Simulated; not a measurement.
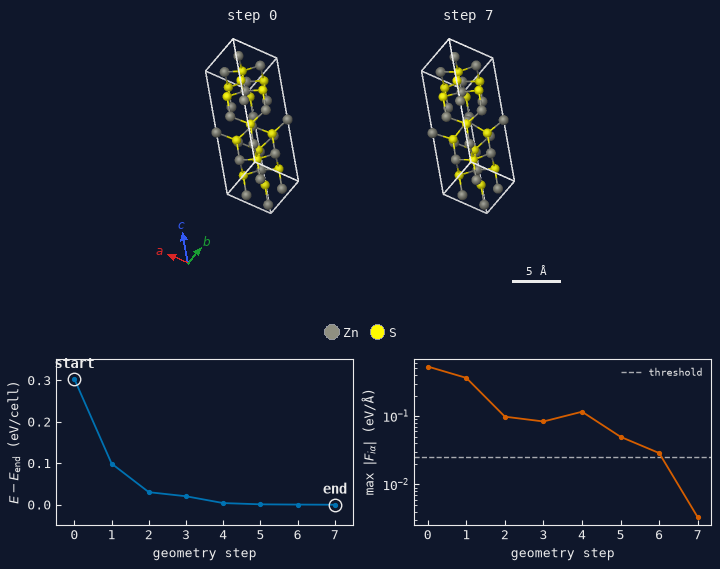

First and last geometry of a relaxation of a defect cell of composition Zn16S15, with the history of the run. The picture is a ball-and-stick view of the cell of the calculation (origin shifted), seen from a free direction.

Case: S vacancy (site a), charge +0, atoms relaxed at the host's cell.

All numbers below come from DFT PBE, scalar-relativistic, plane waves, PAW. (plane-wave cutoff 420 eV; k-point mesh 2 × 2 × 2; occupations gaussian; smearing width 0.01 eV; no spin polarisation; atoms relaxed in a fixed cell; force threshold 0.025 eV/Å; at most 45 steps)

Did the run converge, and what did it change?

Answer. It converged. The energy falls by 0.303 eV per cell of the calculation in 7 geometry steps. Largest force component: 0.53 eV/Å at the start, 0.0033 eV/Å at the end. A Zn atom moves most: 0.60 Å along [−1 −1 3]. By element the largest moves are Zn 0.60 Å, S 0.11 Å. The lattice vectors keep their values. Some distances before and after: S–Zn 2.358 → 2.511 Å, S–Zn 2.358 → 2.388 Å, S–Zn 2.358 → 2.350 Å. Among the angles between lasting bonds that change: S–Zn–S 109.3° → 95.1°, Zn–S–Zn 109.6° → 122.6°, S–Zn–S 109.3° → 116.1°. The run took 90 s on 4 threads of Arm Neoverse V1, with other jobs on the host, peak memory 2.3 GiB.

Limits of the set-up: the periodic images lie only 7.7 Å apart, so the values are limited by the cell's size.
